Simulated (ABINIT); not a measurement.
Geometry relaxation of HfO$_{2}$ (part 2 of 2)

The same run, continued: HfO$_{2}$ (3 atoms in the cell); Kohn-Sham DFT of a periodic cell, PBE, PseudoDojo NC SR PBE v0.4.1 standard, no spin polarisation (ABINIT 10.8.3); cutoff 1142.88 eV, 7×7×7 k-mesh, fermi-dirac of 0.05 eV. The structure derives from an entry of the Crystallography Open Database.

Geometry of the input (Å; fractional positions):
```
0.0000  2.5575  2.5575
2.5575  0.0000  2.5575
2.5575  2.5575  0.0000
Hf 0.0000  0.0000  0.0000
O  0.7500  0.7500  0.7500
O  0.2500  0.2500  0.2500
```

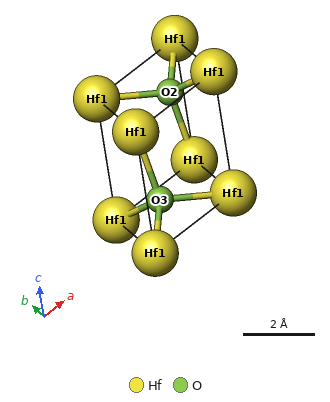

Figure 1. The geometry at step 2 of the log (ball-and-stick view of the cell of the calculation, seen slightly off an axis; atoms are numbered from 1 in the order of the input).

What the program printed, continued:
```
 Cartesian coordinates (xcart) [bohr]
 -1.84810124881901E-29  1.84810124881901E-29 -1.84810124881901E-29
  7.21419966898876E+00  7.21419966898876E+00  7.21419966898876E+00
  2.40473322299625E+00  2.40473322299625E+00  2.40473322299625E+00
 Reduced coordinates (xred)
  1.92131629316069E-30 -5.76394887948206E-30  1.92131629316069E-30
  7.50000000000000E-01  7.50000000000000E-01  7.50000000000000E-01
  2.50000000000000E-01  2.50000000000000E-01  2.50000000000000E-01
 Cartesian forces (fcart) [Ha/bohr]; max,rms= 1.11973E-28 6.46475E-29 (free atoms)
 -0.00000000000000E+00 -0.00000000000000E+00 -0.00000000000000E+00
 -5.59863605119448E-29  1.11972721023890E-28 -5.59863605119448E-29
  5.59863605119448E-29 -1.11972721023890E-28  5.59863605119448E-29
 Gradient of E wrt nuclear positions in reduced coordinates (gred)
  0.00000000000000E+00  0.00000000000000E+00  0.00000000000000E+00
 -2.69264522315439E-28  5.38529044630877E-28 -2.69264522315439E-28
  2.69264522315439E-28 -5.38529044630877E-28  2.69264522315439E-28
 Scale of Primitive Cell (acell) [bohr]
  6.80161267570094E+00  6.80161267570094E+00  6.80161267570094E+00
 Real space primitive translations (rprimd) [bohr]
  0.00000000000000E+00  4.80946644599251E+00  4.80946644599251E+00
  4.80946644599251E+00  0.00000000000000E+00  4.80946644599251E+00
  4.80946644599251E+00  4.80946644599251E+00  0.00000000000000E+00
 Unitary Cell Volume (ucvol) [Bohr^3]=  2.22495224062321E+02
 Angles (23,13,12)= [degrees]
  6.00000000000000E+01  6.00000000000000E+01  6.00000000000000E+01
 Lengths [Bohr]
  6.80161267570093E+00  6.80161267570093E+00  6.80161267570093E+00
 Stress tensor in cartesian coordinates (strten) [Ha/bohr^3]
  4.56375445563109E-05  0.00000000000000E+00  0.00000000000000E+00
  0.00000000000000E+00  4.56375445563040E-05  0.00000000000000E+00
  0.00000000000000E+00  0.00000000000000E+00  4.56375445563213E-05
 Total energy (etotal) [Ha]= -8.97052545445807E+01

 Difference of energy with previous step (new-old):
           Absolute (Ha)=-3.42934E-04
           Relative     =-3.82290E-06

--- Iteration: ( 3/50) Internal Cycle: (1/1)
--------------------------------------------------------------------------------

---SELF-CONSISTENT-FIELD CONVERGENCE--------------------------------------------

--- !BeginCycle
iteration_state: {dtset: 1, itime: 3, icycle: 1, }
solver: {iscf: 7, nstep: 80, nline: 4, wfoptalg: 0, }
tolerances: {tolvrs: 1.00E-12, }
...

     iter   Etot(hartree)      deltaE(h)  residm     vres2
 ETOT  1  -89.704961558669    -8.970E+01 9.036E-05 2.225E+00
 ETOT  2  -89.704788872925     1.727E-04 6.880E-05 2.877E+00
 ETOT  3  -89.705276537756    -4.877E-04 6.615E-04 6.603E-02
 ETOT  4  -89.705282057056    -5.519E-06 6.382E-05 5.235E-03
 ETOT  5  -89.705282455684    -3.986E-07 4.032E-04 3.681E-05
 ETOT  6  -89.705282457822    -2.138E-09 4.955E-05 6.800E-07
 ETOT  7  -89.705282457871    -4.863E-11 3.544E-04 4.160E-09
 ETOT  8  -89.705282457870     6.537E-13 3.801E-05 2.199E-11
 ETOT  9  -89.705282457868     2.046E-12 2.952E-04 8.253E-13

 At SCF step    9       vres2   =  8.25E-13 < tolvrs=  1.00E-12 =>converged.

 Cartesian components of stress tensor (hartree/bohr^3)
  sigma(1 1)= -1.21220908E-06  sigma(3 2)=  0.00000000E+00
  sigma(2 2)= -1.21220908E-06  sigma(3 1)=  0.00000000E+00
  sigma(3 3)= -1.21220908E-06  sigma(2 1)=  0.00000000E+00

--- !ResultsGS
iteration_state: {dtset: 1, itime: 3, icycle: 1, }
comment   : Summary of ground state results
lattice_vectors:
- [  0.0000000,   4.8004424,   4.8004424, ]
- [  4.8004424,   0.0000000,   4.8004424, ]
- [  4.8004424,   4.8004424,   0.0000000, ]
lattice_lengths: [   6.78885,    6.78885,    6.78885, ]
lattice_angles: [ 60.000,  60.000,  60.000, ] # degrees, (23, 13, 12)
lattice_volume:   2.2124517E+02
convergence: {deltae:  2.046E-12, res2:  8.253E-13, residm:  2.952E-04, diffor: null, }
etotal    :  -8.97052825E+01
entropy   :   0.00000000E+00
fermie    :   3.89354248E-01
cartesian_stress_tensor: # hartree/bohr^3
- [ -1.21220908E-06,   0.00000000E+00,   0.00000000E+00, ]
- [  0.00000000E+00,  -1.21220908E-06,   0.00000000E+00, ]
- [  0.00000000E+00,   0.00000000E+00,  -1.21220908E-06, ]
pressure_GPa:   3.5664E-02
xred      :
- [  1.9213E-30,  -5.7639E-30,   1.9213E-30, Hf]
- [  7.5000E-01,   7.5000E-01,   7.5000E-01,  O]
- [  2.5000E-01,   2.5000E-01,   2.5000E-01,  O]
cartesian_forces: # hartree/bohr
- [ -3.73944036E-29,  -0.00000000E+00,   3.73944036E-29, ]
- [  7.47888071E-29,   5.60916054E-29,  -1.86972018E-28, ]
- [ -3.73944036E-29,  -5.60916054E-29,   1.49577614E-28, ]
force_length_stats: {min:   5.28836727E-29, max:   2.09041071E-28, mean:   1.41997341E-28, }
...

 Integrated electronic density in atomic spheres:
 ------------------------------------------------
 Atom  Sphere_radius  Integrated_density
    1        2.00000          8.26952526
    2        2.00000          6.35511552
    3        2.00000          6.35511552

---OUTPUT-----------------------------------------------------------------------

 Cartesian coordinates (xcart) [bohr]
 -1.84463365079980E-29  1.84463365079980E-29 -1.84463365079980E-29
  7.20066364411007E+00  7.20066364411007E+00  7.20066364411007E+00
  2.40022121470336E+00  2.40022121470336E+00  2.40022121470336E+00
 Reduced coordinates (xred)
  1.92131629316069E-30 -5.76394887948206E-30  1.92131629316069E-30
  7.50000000000000E-01  7.50000000000000E-01  7.50000000000000E-01
  2.50000000000000E-01  2.50000000000000E-01  2.50000000000000E-01
 Cartesian forces (fcart) [Ha/bohr]; max,rms= 1.86972E-28 9.03161E-29 (free atoms)
 -3.73944035749662E-29 -0.00000000000000E+00  3.73944035749662E-29
  7.47888071499324E-29  5.60916053624493E-29 -1.86972017874831E-28
 -3.73944035749662E-29 -5.60916053624493E-29  1.49577614299865E-28
 Gradient of E wrt nuclear positions in reduced coordinates (gred)
 -1.79509681543626E-28  4.46582662653182E-44  1.79509681543626E-28
  6.28283885402690E-28  5.38529044630877E-28 -6.28283885402690E-28
 -4.48774203859064E-28 -5.38529044630877E-28  4.48774203859064E-28
 Scale of Primitive Cell (acell) [bohr]
  6.78885078905822E+00  6.78885078905822E+00  6.78885078905822E+00
 Real space primitive translations (rprimd) [bohr]
  0.00000000000000E+00  4.80044242940671E+00  4.80044242940671E+00
  4.80044242940671E+00  0.00000000000000E+00  4.80044242940671E+00
  4.80044242940671E+00  4.80044242940671E+00  0.00000000000000E+00
 Unitary Cell Volume (ucvol) [Bohr^3]=  2.21245167078778E+02
 Angles (23,13,12)= [degrees]
  6.00000000000000E+01  6.00000000000000E+01  6.00000000000000E+01
 Lengths [Bohr]
  6.78885078905822E+00  6.78885078905822E+00  6.78885078905822E+00
 Stress tensor in cartesian coordinates (strten) [Ha/bohr^3]
 -1.21220907784228E-06  0.00000000000000E+00  0.00000000000000E+00
  0.00000000000000E+00 -1.21220907783881E-06  0.00000000000000E+00
  0.00000000000000E+00  0.00000000000000E+00 -1.21220907782493E-06
 Total energy (etotal) [Ha]= -8.97052824578679E+01

 Difference of energy with previous step (new-old):
           Absolute (Ha)=-2.79133E-05
           Relative     =-3.11167E-07

--- Iteration: ( 4/50) Internal Cycle: (1/1)
--------------------------------------------------------------------------------

---SELF-CONSISTENT-FIELD CONVERGENCE--------------------------------------------

--- !BeginCycle
iteration_state: {dtset: 1, itime: 4, icycle: 1, }
solver: {iscf: 7, nstep: 80, nline: 4, wfoptalg: 0, }
tolerances: {tolvrs: 1.00E-12, }
...

     iter   Etot(hartree)      deltaE(h)  residm     vres2
 ETOT  1  -89.705282262452    -8.971E+01 1.587E-04 1.487E-03
 ETOT  2  -89.705282149439     1.130E-07 1.106E-04 1.909E-03
 ETOT  3  -89.705282473309    -3.239E-07 1.677E-05 4.339E-05
 ETOT  4  -89.705282476919    -3.610E-09 7.727E-05 3.430E-06
 ETOT  5  -89.705282477183    -2.641E-10 1.632E-05 2.434E-08
 ETOT  6  -89.705282477184    -7.105E-13 5.551E-05 4.371E-10
 ETOT  7  -89.705282477182     1.961E-12 1.598E-05 2.720E-12
 ETOT  8  -89.705282477179     3.482E-12 4.214E-05 1.361E-14

 At SCF step    8       vres2   =  1.36E-14 < tolvrs=  1.00E-12 =>converged.

 Cartesian components of stress tensor (hartree/bohr^3)
  sigma(1 1)=  9.64944864E-09  sigma(3 2)=  0.00000000E+00
  sigma(2 2)=  9.64944865E-09  sigma(3 1)=  0.00000000E+00
  sigma(3 3)=  9.64944864E-09  sigma(2 1)=  0.00000000E+00

--- !ResultsGS
iteration_state: {dtset: 1, itime: 4, icycle: 1, }
comment   : Summary of ground state results
lattice_vectors:
- [  0.0000000,   4.8006746,   4.8006746, ]
- [  4.8006746,   0.0000000,   4.8006746, ]
- [  4.8006746,   4.8006746,   0.0000000, ]
lattice_lengths: [   6.78918,    6.78918,    6.78918, ]
lattice_angles: [ 60.000,  60.000,  60.000, ] # degrees, (23, 13, 12)
lattice_volume:   2.2127728E+02
convergence: {deltae:  3.482E-12, res2:  1.361E-14, residm:  4.214E-05, diffor: null, }
etotal    :  -8.97052825E+01
entropy   :   0.00000000E+00
fermie    :   3.89226847E-01
cartesian_stress_tensor: # hartree/bohr^3
- [  9.64944864E-09,   0.00000000E+00,   0.00000000E+00, ]
- [  0.00000000E+00,   9.64944865E-09,   0.00000000E+00, ]
- [  0.00000000E+00,   0.00000000E+00,   9.64944864E-09, ]
pressure_GPa:  -2.8390E-04
xred      :
- [  9.4088E-30,  -5.7639E-30,  -5.5662E-30, Hf]
- [  7.5000E-01,   7.5000E-01,   7.5000E-01,  O]
- [  2.5000E-01,   2.5000E-01,   2.5000E-01,  O]
cartesian_forces: # hartree/bohr
- [ -5.60888922E-29,  -1.86962974E-29,   5.60888922E-29, ]
- [  8.41333382E-29,   9.34814869E-30,  -8.41333382E-29, ]
- [ -2.80444461E-29,   9.34814869E-30,   2.80444461E-29, ]
force_length_stats: {min:   4.07476355E-29, max:   1.19349173E-28, mean:   8.05306931E-29, }
...

 Integrated electronic density in atomic spheres:
 ------------------------------------------------
 Atom  Sphere_radius  Integrated_density
    1        2.00000          8.26969039
    2        2.00000          6.35518464
    3        2.00000          6.35518464

---OUTPUT-----------------------------------------------------------------------

 Cartesian coordinates (xcart) [bohr]
 -5.43922900319723E-29  1.84472288168572E-29  1.74978323982577E-29
  7.20101196346117E+00  7.20101196346116E+00  7.20101196346116E+00
  2.40033732115372E+00  2.40033732115372E+00  2.40033732115372E+00
 Reduced coordinates (xred)
  9.40881834096412E-30 -5.76394887948206E-30 -5.56618575464275E-30
  7.50000000000000E-01  7.50000000000000E-01  7.50000000000000E-01
  2.50000000000000E-01  2.50000000000000E-01  2.50000000000000E-01
 Cartesian forces (fcart) [Ha/bohr]; max,rms= 8.41333E-29 5.00512E-29 (free atoms)
 -5.60888921616268E-29 -1.86962973872089E-29  5.60888921616268E-29
  8.41333382424403E-29  9.34814869360446E-30 -8.41333382424403E-29
 -2.80444460808134E-29  9.34814869360447E-30  2.80444460808134E-29
 Gradient of E wrt nuclear positions in reduced coordinates (gred)
 -1.79509681543626E-28  9.83547144884311E-45  3.59019363087252E-28
  3.59019363087252E-28  1.66434414294463E-44 -4.48774203859065E-28
 -1.79509681543626E-28  4.29799137664585E-46  8.97548407718129E-29
 Scale of Primitive Cell (acell) [bohr]
  6.78917918769179E+00  6.78917918769179E+00  6.78917918769180E+00
 Real space primitive translations (rprimd) [bohr]
  0.00000000000000E+00  4.80067464230744E+00  4.80067464230744E+00
  4.80067464230744E+00  0.00000000000000E+00  4.80067464230744E+00
  4.80067464230744E+00  4.80067464230744E+00  0.00000000000000E+00
 Unitary Cell Volume (ucvol) [Bohr^3]=  2.21277275661292E+02
 Angles (23,13,12)= [degrees]
  6.00000000000000E+01  6.00000000000000E+01  6.00000000000000E+01
 Lengths [Bohr]
  6.78917918769179E+00  6.78917918769179E+00  6.78917918769180E+00
 Stress tensor in cartesian coordinates (strten) [Ha/bohr^3]
  9.64944864290107E-09  0.00000000000000E+00  0.00000000000000E+00
  0.00000000000000E+00  9.64944864637052E-09  0.00000000000000E+00
  0.00000000000000E+00  0.00000000000000E+00  9.64944864290107E-09
 Total energy (etotal) [Ha]= -8.97052824771786E+01

 Difference of energy with previous step (new-old):
           Absolute (Ha)=-1.93107E-08
           Relative     =-2.15268E-10

 At Broyd/MD step   4, gradients are converged :
  max grad (force/stress) = 9.6494E-07 < tolmxf= 2.0000E-05 ha/bohr (free atoms)

================================================================================

 ----iterations are completed or convergence reached----

 Mean square residual over all n,k,spin=   19.415E-08; max=  42.141E-06
 reduced coordinates (array xred) for    3 atoms
       0.000000000000     -0.000000000000     -0.000000000000
       0.750000000000      0.750000000000      0.750000000000
       0.250000000000      0.250000000000      0.250000000000
 rms dE/dt=  3.3583E-28; max dE/dt=  5.3853E-28; dE/dt below (all hartree)
    1       0.000000000000      0.000000000000      0.000000000000
    2       0.000000000000      0.000000000000     -0.000000000000
    3       0.000000000000      0.000000000000     -0.000000000000

 cartesian coordinates (angstrom) at end:
    1     -0.00000000000000     0.00000000000000     0.00000000000000
    2      3.81061142391835     3.81061142391835     3.81061142391835
    3      1.27020380797278     1.27020380797278     1.27020380797278

 cartesian forces (hartree/bohr) at end:
    1     -0.00000000000000    -0.00000000000000     0.00000000000000
    2      0.00000000000000     0.00000000000000    -0.00000000000000
    3     -0.00000000000000     0.00000000000000     0.00000000000000
 frms,max,avg= 5.0051167E-29 8.4133338E-29   0.000E+00  0.000E+00  0.000E+00 h/b

 cartesian forces (eV/Angstrom) at end:
    1     -0.00000000000000    -0.00000000000000     0.00000000000000
    2      0.00000000000000     0.00000000000000    -0.00000000000000
    3     -0.00000000000000     0.00000000000000     0.00000000000000
 frms,max,avg= 2.5737345E-27 4.3263102E-27   0.000E+00  0.000E+00  0.000E+00 e/A
 length scales=  6.789179187692  6.789179187692  6.789179187692 bohr
              =  3.592678904426  3.592678904426  3.592678904426 angstroms
 Fermi (or HOMO) energy (hartree) =   0.38923   Average Vxc (hartree)=  -0.44547
 Eigenvalues (hartree) for nkpt=  20  k points:
 kpt#   1, nband= 16, wtk=  0.00292, kpt=  0.0000  0.0000  0.0000 (reduced coord)
  -1.95210   -0.79346   -0.79346   -0.79346   -0.38879   -0.27749    0.10097    0.10097
   0.10097    0.27335    0.27335    0.27335    0.43982    0.43982    0.50934    0.67645
      occupation numbers for kpt#   1
   2.00000    2.00000    2.00000    2.00000    2.00000    2.00000    2.00000    2.00000
   2.00000    2.00000    2.00000    2.00000    0.00000    0.00000    0.00000    0.00000
 prteigrs : prtvol=0 or 1, do not print more k-points.

--- !EnergyTerms
iteration_state     : {dtset: 1, itime: 4, icycle: 1, }
comment             : Components of total free energy in Hartree
kinetic             :  3.66975460269120E+01
hartree             :  1.38960207570320E+01
xc                  : -2.27194946854317E+01
Ewald energy        : -6.76857229414814E+01
psp_core            :  3.72403751795751E+00
local_psp           : -5.11584291596239E+01
non_local_psp       : -2.45923999254310E+00
internal            : -8.97052824771786E+01
'-kT*entropy'       : -8.67070740935482E-16
total_energy        : -8.97052824771786E+01
total_energy_eV     : -2.44100508979134E+03
band_energy         : -7.73649114394647E+00
...

 Cartesian components of stress tensor (hartree/bohr^3)
  sigma(1 1)=  9.64944864E-09  sigma(3 2)=  0.00000000E+00
  sigma(2 2)=  9.64944865E-09  sigma(3 1)=  0.00000000E+00
  sigma(3 3)=  9.64944864E-09  sigma(2 1)=  0.00000000E+00

-Cartesian components of stress tensor (GPa)         [Pressure= -2.8390E-04 GPa]
- sigma(1 1)=  2.83896581E-04  sigma(3 2)=  0.00000000E+00
- sigma(2 2)=  2.83896581E-04  sigma(3 1)=  0.00000000E+00
- sigma(3 3)=  2.83896581E-04  sigma(2 1)=  0.00000000E+00

== END DATASET(S) ==============================================================
================================================================================

 -outvars: echo values of variables after computation  --------
            acell      6.7891791877E+00  6.7891791877E+00  6.7891791877E+00 Bohr
           etotal     -8.9705282477E+01
            fcart     -5.6088892162E-29 -1.8696297387E-29  5.6088892162E-29
                       8.4133338242E-29  9.3481486936E-30 -8.4133338242E-29
                      -2.8044446081E-29  9.3481486936E-30  2.8044446081E-29
            rprim      0.0000000000E+00  7.0710678119E-01  7.0710678119E-01
                       7.0710678119E-01  0.0000000000E+00  7.0710678119E-01
                       7.0710678119E-01  7.0710678119E-01  0.0000000000E+00
           strten      9.6494486429E-09  9.6494486464E-09  9.6494486429E-09
                       0.0000000000E+00  0.0000000000E+00  0.0000000000E+00
           xangst     -2.8783160314E-29  9.7618530876E-30  9.2594541391E-30
                       3.8106114239E+00  3.8106114239E+00  3.8106114239E+00
                       1.2702038080E+00  1.2702038080E+00  1.2702038080E+00
             xred      9.4088183410E-30 -5.7639488795E-30 -5.5661857546E-30
                       7.5000000000E-01  7.5000000000E-01  7.5000000000E-01
                       2.5000000000E-01  2.5000000000E-01  2.5000000000E-01
 Calculation completed.
```

Trajectory as extended XYZ (Å, eV, eV/Å), 4 frames, from step=0 to step=3:
```
3
Lattice="0.0000 2.5575 2.5575 2.5575 0.0000 2.5575 2.5575 2.5575 0.0000" Properties=species:S:1:pos:R:3:forces:R:3 step=0 energy=-2440.99500
Hf    0.0000    0.0000    0.0000    0.0000   0.0000   0.0000
O     3.8363    3.8363    3.8363    0.0000   0.0000   0.0000
O     1.2788    1.2788    1.2788    0.0000   0.0000   0.0000
3
Lattice="0.0000 2.5451 2.5451 2.5451 0.0000 2.5451 2.5451 2.5451 0.0000" Properties=species:S:1:pos:R:3:forces:R:3 step=1 energy=-2441.00433
Hf    0.0000    0.0000    0.0000    0.0000   0.0000   0.0000
O     3.8176    3.8176    3.8176    0.0000   0.0000   0.0000
O     1.2725    1.2725    1.2725    0.0000   0.0000   0.0000
3
Lattice="0.0000 2.5403 2.5403 2.5403 0.0000 2.5403 2.5403 2.5403 0.0000" Properties=species:S:1:pos:R:3:forces:R:3 step=2 energy=-2441.00509
Hf    0.0000    0.0000    0.0000    0.0000   0.0000   0.0000
O     3.8104    3.8104    3.8104    0.0000   0.0000   0.0000
O     1.2701    1.2701    1.2701    0.0000   0.0000   0.0000
3
Lattice="0.0000 2.5404 2.5404 2.5404 0.0000 2.5404 2.5404 2.5404 0.0000" Properties=species:S:1:pos:R:3:forces:R:3 step=3 energy=-2441.00509
Hf    0.0000    0.0000    0.0000    0.0000   0.0000   0.0000
O     3.8106    3.8106    3.8106    0.0000   0.0000   0.0000
O     1.2702    1.2702    1.2702    0.0000   0.0000   0.0000
```

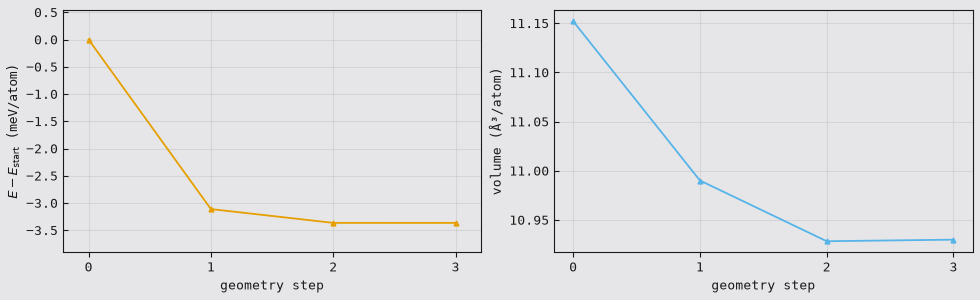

Figure 2. Progress of the relaxation, step by step (steps are counted from 0).

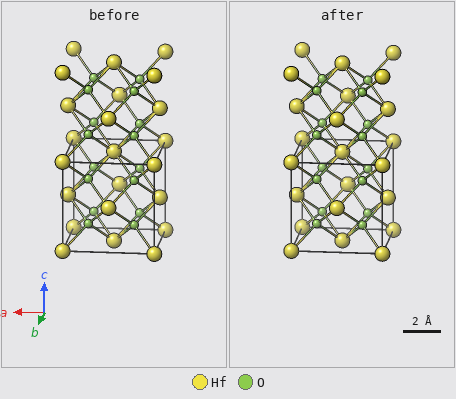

Figure 3. Before (left) and after (right) the relaxation, at one scale (ball-and-stick view of the cell 4 times as large as that of the calculation, set on its symmetry axes, repeated 1 × 1 × 2, seen at an oblique angle). The atoms keep their places relative to the cell (all moves are under 0.005 Å). Cell: a = b = c 5.115 → 5.081 Å (−0.7 %). Volume −2.0 %. Distances before and after: Hf1–O2 2.215 → 2.200 Å. The space group stays Fm-3m (No. 225). After 3 geometry steps the energy has fallen by 3.4 meV per atom. All forces vanish by symmetry, so only the cell relaxes. (Atoms are counted from 1 in the order of the input.)

Summary:

| quantity | value |
| --- | --- |
| outcome | converged |
| space group (tolerance 0.01 Å) | Fm-3m (225) |
| electrons treated | 24 |
| free energy | −2441.0051 eV |
| Fermi energy | 10.591 eV |
| gap on the k-point mesh | 4.01 eV |
| pressure | 0.00 GPa |
| final volume | 32.79 Å³ |
| largest force (length of the vector) at the end | under 0.001 eV/Å |
| final cell | a = 3.593 Å, b = 3.593 Å, c = 3.593 Å, α = 60.00°, β = 60.00°, γ = 60.00° |

Spin–orbit coupling is left out, which matters for Hf.

Hardware used: 4 MPI ranks of Intel Xeon Platinum 8559C (Emerald Rapids). The host was shared with other jobs.
